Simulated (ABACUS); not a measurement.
**Run report: GaP, geometry relaxation (part 2 of 2)**

The same run, continued: GaP (F-43m, 2 atoms in the cell); Kohn-Sham DFT of a periodic cell, OLYP, PseudoDojo NC SR 0.4.1 PBE standard, no spin polarisation (ABACUS 3.10.1); cutoff 1102.06 eV, 6×6×6 k-mesh, fermi-dirac of 0.05 eV. The structure derives from an entry of the Crystallography Open Database.

Geometry of the input (Å; fractional positions):
```
0.0000  2.7252  2.7252
2.7252  0.0000  2.7252
2.7252  2.7252  0.0000
Ga 0.0000  0.0000  0.0000
P  0.7500  0.7500  0.7500
```

Log, continued:
```
----------------------------------------------------------
     Energy           Rydberg                 eV
----------------------------------------------------------
 E_KohnSham     -167.5581740588      -2279.7459136749
 E_Harris       -167.5485702300      -2279.6152468814
 E_Fermi        0.6411811711         8.7237173766
----------------------------------------------------------

 PW ALGORITHM --------------- ION=   1  ELEC=   6--------------------------------

 Density error is 8.29101445354e-08
                          Error Threshold = 1.50505287686e-08
----------------------------------------------------------
     Energy           Rydberg                 eV
----------------------------------------------------------
 E_KohnSham     -167.5581796586      -2279.7459898643
 E_Harris       -167.5582250812      -2279.7466078712
 E_Fermi        0.6416387856         8.7299435425
----------------------------------------------------------

 PW ALGORITHM --------------- ION=   1  ELEC=   7--------------------------------

 Density error is 2.67489763088e-09
                          Error Threshold = 4.60611914086e-10
----------------------------------------------------------
     Energy           Rydberg                 eV
----------------------------------------------------------
 E_KohnSham     -167.5581799455      -2279.7459937681
 E_KS(sigma->0) -167.5581799455      -2279.7459937679
 E_Harris       -167.5580159272      -2279.7437621846
 E_band         -3.6194079777        -49.2445718828
 E_one_elec     -76.8699688473       -1045.8695814063
 E_Hartree      52.6723764079        716.6444463488
 E_xc           -46.8829636180       -637.8754443314
 E_Ewald        -96.4776238881       -1312.6454143789
 E_entropy(-TS) -0.0000000000        -0.0000000003
 E_descf        0.0000000000         0.0000000000
 E_exx          0.0000000000         0.0000000000
 E_Fermi        0.6416719951         8.7303953798
----------------------------------------------------------

 charge density convergence is achieved
 final etot is -2279.7459938 eV
 EFERMI = 8.7303953798 eV

 STATE ENERGY(eV) AND OCCUPATIONS    NSPIN == 1
[... levels at 4 further k points ...]

------------------------------------------------------------------------------------------
 TOTAL-FORCE (eV/Angstrom)
------------------------------------------------------------------------------------------
                       Ga1         0.0000000000         0.0000000000         0.0000000000
                        P1         0.0000000000         0.0000000000         0.0000000000
------------------------------------------------------------------------------------------

----------------------------------------------------------------
 TOTAL-STRESS (KBAR)
----------------------------------------------------------------
        39.5959544664         0.0000000000         0.0000000000
         0.0000000000        39.5959544664        -0.0000000000
         0.0000000000        -0.0000000000        39.5959544664
----------------------------------------------------------------
 TOTAL-PRESSURE: 39.595954 KBAR

 Largest gradient in force is 0.000000 eV/A.
 Threshold is 0.020000 eV/A.

 Largest gradient in stress is 39.595954 kbar.
 Threshold is 0.200000 kbar.

 Relaxation is not converged yet!
CARTESIAN COORDINATES ( UNIT =       1.889726124600 Bohr ).
    atom                   x                   y                   z     mag                  vx                  vy                  vz
tauc_Ga1            0.0000000000        0.0000000000        0.0000000000  0.0000        0.0000000000        0.0000000000        0.0000000000
tauc_P1            4.1901164013        4.1901164013        4.1901164013  0.0000        0.0000000000        0.0000000000        0.0000000000

                          Volume (Bohr^3) = 294.192152
                             Volume (A^3) = 43.594727

 Lattice vectors: (Cartesian coordinate: in unit of a_0)
            +0.000000           +2.793411           +2.793411
            +2.793411           +0.000000           +2.793411
            +2.793411           +2.793411           -0.000000
 Reciprocal vectors: (Cartesian coordinate: in unit of 2 pi/a_0)
            -0.178993           +0.178993           +0.178993
            +0.178993           -0.178993           +0.178993
            +0.178993           +0.178993           -0.178993

 -------------------------------------------
 STEP OF RELAXATION : 2
 -------------------------------------------

[... set-up of the moved cell ...]

 PW ALGORITHM --------------- ION=   2  ELEC=   1--------------------------------
 Notice: Threshold on eigenvalues was too large.
 hsover_error=0.180000 > DRHO=0.000169
 Origin diag ethr = 0.010000
 New diag ethr = 0.000001

 Density error is 0.000063083724
                          Error Threshold = 0.000000940213
----------------------------------------------------------
     Energy           Rydberg                 eV
----------------------------------------------------------
 E_KohnSham     -167.5594715004      -2279.7635662734
 E_Harris       -167.5967543091      -2280.2708249104
 E_Fermi        0.5630468344         7.6606451882
----------------------------------------------------------

[... 3 further cycles ...]
 PW ALGORITHM --------------- ION=   2  ELEC=   5--------------------------------

 Density error is 0.000000001198
                          Error Threshold = 0.000000000440
----------------------------------------------------------
     Energy           Rydberg                 eV
----------------------------------------------------------
 E_KohnSham     -167.5594892784      -2279.7638081555
 E_KS(sigma->0) -167.5594892781      -2279.7638081522
 E_Harris       -167.5594988413      -2279.7639382666
 E_band         -4.6304005718        -62.9998317990
 E_one_elec     -80.6051411701       -1096.6892080083
 E_Hartree      53.9857212910        734.5134201981
 E_xc           -46.8165585041       -636.9719564061
 E_Ewald        -94.1235108947       -1280.6160639324
 E_entropy(-TS) -0.0000000005        -0.0000000067
 E_descf        0.0000000000         0.0000000000
 E_exx          0.0000000000         0.0000000000
 E_Fermi        0.5614853822         7.6394005410
----------------------------------------------------------

 charge density convergence is achieved
 final etot is -2279.76380815555 eV
 EFERMI = 7.63940054102 eV

 STATE ENERGY(eV) AND OCCUPATIONS    NSPIN == 1
[... levels at 4 further k points ...]

------------------------------------------------------------------------------------------
 TOTAL-FORCE (eV/Angstrom)
------------------------------------------------------------------------------------------
                       Ga1         0.0000000000         0.0000000000         0.0000000000
                        P1         0.0000000000         0.0000000000         0.0000000000
------------------------------------------------------------------------------------------

----------------------------------------------------------------
 TOTAL-STRESS (KBAR)
----------------------------------------------------------------
       -17.5883222561        -0.0000000000         0.0000000000
        -0.0000000000       -17.5883222561         0.0000000000
        -0.0000000000         0.0000000000       -17.5883222561
----------------------------------------------------------------
 TOTAL-PRESSURE: -17.588322 KBAR

 Largest gradient in force is 0.000000 eV/A.
 Threshold is 0.020000 eV/A.

 Largest gradient in stress is 17.588322 kbar.
 Threshold is 0.200000 kbar.

 Relaxation is not converged yet!
CARTESIAN COORDINATES ( UNIT =       1.889726124600 Bohr ).
    atom                   x                   y                   z     mag                  vx                  vy                  vz
tauc_Ga1            0.0000000000        0.0000000000        0.0000000000  0.0000        0.0000000000        0.0000000000        0.0000000000
tauc_P1            4.1548295463        4.1548295463        4.1548295463  0.0000        0.0000000000        0.0000000000        0.0000000000

                          Volume (Bohr^3) = 286.821996
                             Volume (A^3) = 42.502584

 Lattice vectors: (Cartesian coordinate: in unit of a_0)
            +0.000000           +2.769886           +2.769886
            +2.769886           +0.000000           +2.769886
            +2.769886           +2.769886           -0.000000
 Reciprocal vectors: (Cartesian coordinate: in unit of 2 pi/a_0)
            -0.180513           +0.180513           +0.180513
            +0.180513           -0.180513           +0.180513
            +0.180513           +0.180513           -0.180513

 -------------------------------------------
 STEP OF RELAXATION : 3
 -------------------------------------------

[... set-up of the moved cell ...]

 PW ALGORITHM --------------- ION=   3  ELEC=   1--------------------------------
 Notice: Threshold on eigenvalues was too large.
 hsover_error=0.180000 > DRHO=0.000221
 Origin diag ethr = 0.010000
 New diag ethr = 0.000001

 Density error is 0.000115178178
                          Error Threshold = 0.000001228221
----------------------------------------------------------
     Energy           Rydberg                 eV
----------------------------------------------------------
 E_KohnSham     -167.5599104735      -2279.7695388093
 E_Harris       -167.5072459738      -2279.0530015307
 E_Fermi        0.5883603880         8.0050537547
----------------------------------------------------------

[... 3 further cycles ...]
 PW ALGORITHM --------------- ION=   3  ELEC=   5--------------------------------

 Density error is 0.000000002015
                          Error Threshold = 0.000000000732
----------------------------------------------------------
     Energy           Rydberg                 eV
----------------------------------------------------------
 E_KohnSham     -167.5599406778      -2279.7699497602
 E_KS(sigma->0) -167.5599406778      -2279.7699497596
 E_Harris       -167.5599244951      -2279.7697295827
 E_band         -4.2907385100        -58.3784923641
 E_one_elec     -79.3350833560       -1079.4091849471
 E_Hartree      53.5368092707        728.4056588212
 E_xc           -46.8387672643       -637.2741220907
 E_Ewald        -94.9228993281       -1291.4923015423
 E_entropy(-TS) -0.0000000001        -0.0000000013
 E_descf        0.0000000000         0.0000000000
 E_exx          0.0000000000         0.0000000000
 E_Fermi        0.5904171397         8.0330372971
----------------------------------------------------------

 charge density convergence is achieved
 final etot is -2279.76994976020 eV
 EFERMI = 8.03303729712 eV

 STATE ENERGY(eV) AND OCCUPATIONS    NSPIN == 1
 1/4 kpoint (Cartesian) = 0.00000 0.00000 0.00000 (3383 pws)
       1      -7.712691       0.009259
       2      -7.712691       0.009259
       3      -7.712691       0.009259
       4      -7.638150       0.009259
       5      -7.638150       0.009259
       6      -4.868437       0.009259
       7       7.157513       0.009259
       8       7.157513       0.009259
       9       7.157513       0.009259
      10       8.881802       0.000000
      11      11.206892       0.000000
      12      11.206892       0.000000
      13      11.206892       0.000000

 2/4 kpoint (Cartesian) = 0.03009 0.03009 0.03009 (3365 pws)
       1      -7.726756       0.074074
       2      -7.706684       0.074074
       3      -7.706684       0.074074
       4      -7.637913       0.074074
       5      -7.637913       0.074074
       6      -4.544475       0.074074
       7       4.903805       0.074074
       8       6.826891       0.074074
       9       6.826891       0.074074
      10       9.588170       0.000000
      11      11.713487       0.000000
      12      11.713487       0.000000
      13      12.265399       0.000000

 3/4 kpoint (Cartesian) = 0.06017 0.06017 0.06017 (3386 pws)
       1      -7.753395       0.074074
       2      -7.697097       0.074074
       3      -7.697097       0.074074
       4      -7.634960       0.074074
       5      -7.634960       0.074074
       6      -3.690424       0.074074
       7       2.270957       0.074074
       8       6.335124       0.074074
       9       6.335124       0.074074
      10       9.177774       0.000000
      11      12.106492       0.000000
      12      12.106492       0.000000
      13      14.854260       0.000000

 4/4 kpoint (Cartesian) = 0.09026 0.09026 0.09026 (3354 pws)
       1      -7.766060       0.037037
       2      -7.693792       0.037037
       3      -7.693792       0.037037
       4      -7.631924       0.037037
       5      -7.631924       0.037037
       6      -3.030426       0.037037
       7       0.981088       0.037037
       8       6.137996       0.037037
       9       6.137996       0.037037
      10       8.968440       0.000000
      11      12.042830       0.000000
      12      12.042830       0.000000
      13      15.899384       0.000000

------------------------------------------------------------------------------------------
 TOTAL-FORCE (eV/Angstrom)
------------------------------------------------------------------------------------------
                       Ga1         0.0000000000         0.0000000000         0.0000000000
                        P1         0.0000000000         0.0000000000         0.0000000000
------------------------------------------------------------------------------------------

----------------------------------------------------------------
 TOTAL-STRESS (KBAR)
----------------------------------------------------------------
        -0.0829403779        -0.0000000000         0.0000000000
        -0.0000000000        -0.0829403779         0.0000000000
        -0.0000000000         0.0000000000        -0.0829403779
----------------------------------------------------------------
 TOTAL-PRESSURE: -0.082940 KBAR

 Largest gradient in force is 0.000000 eV/A.
 Threshold is 0.020000 eV/A.

 Largest gradient in stress is 0.082940 kbar.
 Threshold is 0.200000 kbar.

 Relaxation is converged!

 --------------------------------------------
 !FINAL_ETOT_IS -2279.7699497601975054 eV
 --------------------------------------------
```

Trajectory as extended XYZ (Å, eV, eV/Å), 3 frames, from step=0 to step=2:
```
2
Lattice="0.0000 2.7252 2.7252 2.7252 0.0000 2.7252 2.7252 2.7252 0.0000" Properties=species:S:1:pos:R:3:forces:R:3 step=0 energy=-2279.74599 pressure_GPa=3.96
Ga    0.0000    0.0000    0.0000    0.0000   0.0000   0.0000
P     4.0879    4.0879    4.0879    0.0000   0.0000   0.0000
2
Lattice="0.0000 2.7934 2.7934 2.7934 0.0000 2.7934 2.7934 2.7934 -0.0000" Properties=species:S:1:pos:R:3:forces:R:3 step=1 energy=-2279.76381 pressure_GPa=-1.76
Ga    0.0000    0.0000    0.0000    0.0000   0.0000   0.0000
P     4.1901    4.1901    4.1901    0.0000   0.0000   0.0000
2
Lattice="0.0000 2.7699 2.7699 2.7699 0.0000 2.7699 2.7699 2.7699 -0.0000" Properties=species:S:1:pos:R:3:forces:R:3 step=2 energy=-2279.76995 pressure_GPa=-0.01
Ga    0.0000    0.0000    0.0000    0.0000   0.0000   0.0000
P     4.1548    4.1548    4.1548    0.0000   0.0000   0.0000
```

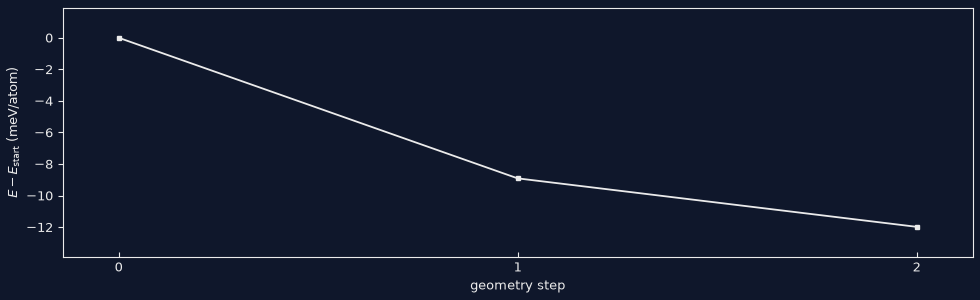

Fig. 1: Progress of the relaxation, step by step (steps are counted from 0).

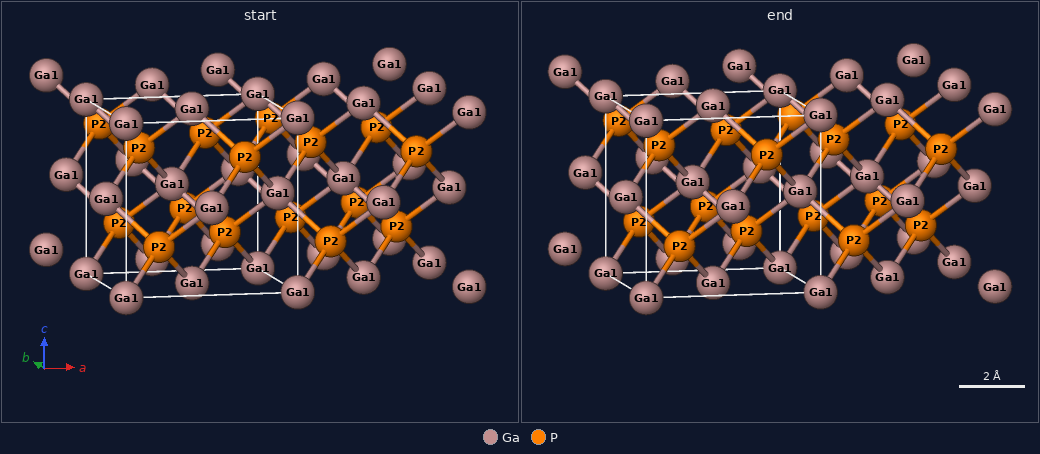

Fig. 2: Before (left) and after (right) the relaxation, at one scale (ball-and-stick view of the cell 4 times as large as that of the calculation, set on its symmetry axes, repeated 2 × 2 × 1, seen slightly off an axis). After 2 geometry steps the energy has fallen by 12.0 meV per atom. All forces vanish by symmetry, so only the cell relaxes. Pressure: 3.96 GPa at the start and −0.01 GPa at the end. The atoms keep their places relative to the cell (all moves are under 0.005 Å). The volume changes by +5.0 %, with a = b = c 5.450 → 5.540 Å (+1.6 %). Among the contacts that change: Ga1–P2 2.360 → 2.399 Å. The space group stays F-43m (No. 216). (Atoms are counted from 1 in the order of the input.)

Key numbers:

- outcome: converged
- space group (tolerance 0.01 Å): F-43m (216)
- electrons treated: 18
- free energy: −2279.7699 eV
- Fermi energy: 8.033 eV
- gap on the k-point mesh: 1.72 eV
- pressure: −0.01 GPa
- final volume: 42.50 Å³
- largest force (length of the vector) at the end: under 0.001 eV/Å
- final cell: a = 3.917 Å, b = 3.917 Å, c = 3.917 Å, α = 60.00°, β = 60.00°, γ = 60.00°

Hardware: 4 MPI ranks of Intel Xeon Platinum 8488C (Sapphire Rapids). The host was shared with other jobs.
